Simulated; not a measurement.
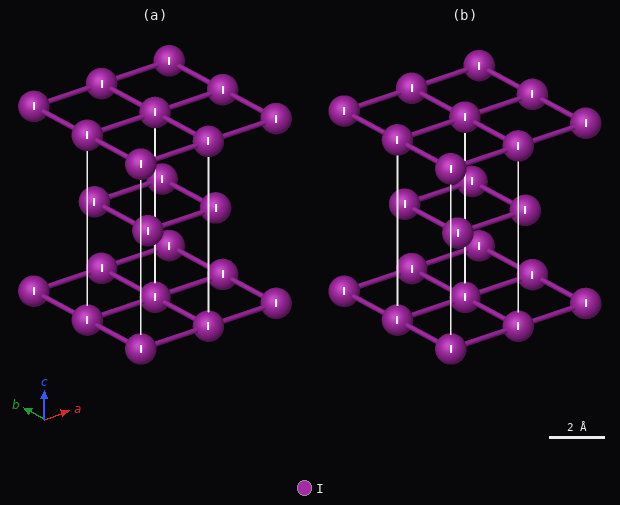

Left: crystalline I (set up in Fmmm). Right: the same structure after one change, at the same scale. Style: ball-and-stick. Shown: the larger cell on standard axes (2 times the calculation's cell), repeated 2 × 2 × 1 with one cell outlined, from a free direction.

Computed with an electronic-structure code, DFT PBEsol, scalar-relativistic, plane waves, PAW. (plane-wave cutoff 420 eV; k-point mesh 14 × 14 × 14; occupations gaussian; smearing width 0.1 eV; no spin polarisation)

Question: Which change leads from the left to the right?

Answer: The volume is changed by −3.0 %. The cell's shape and the atoms are relaxed at that volume.

Question: And its effect?

Answer: The energy rises by 1.1 meV per atom. Pressure: 0.0 GPa before, 0.3 GPa after. The volume changes by −3.0 %, with a = b 3.173 → 3.164 Å (−0.3 %), c 7.536 → 7.353 Å (−2.4 %). The atoms keep their places relative to the cell (all moves are under 0.005 Å). Near-neighbour distances before and after: I–I 3.173 → 3.164 Å. The space group stays Fmmm (No. 69).

Limits of the set-up: an odd number of electrons was run without spin polarisation, which fails if the electron would localise; without a dispersion correction the spacing of layers or molecules that only dispersion holds together is unreliable.

Wall times: PBEsol fixed-volume relaxation, 43 s; PBEsol single point, 57 s. They ran on one thread of virtual AMD Turin (Zen 5). Launch command: `dft run input.yaml --threads 1 --pin off --max-ram 2560MiB --backend cpu --events-out ev --progress --plain --runs-dir out`. Each time covers all that its run computed. The hosts were shared with other jobs. The program was a development build.
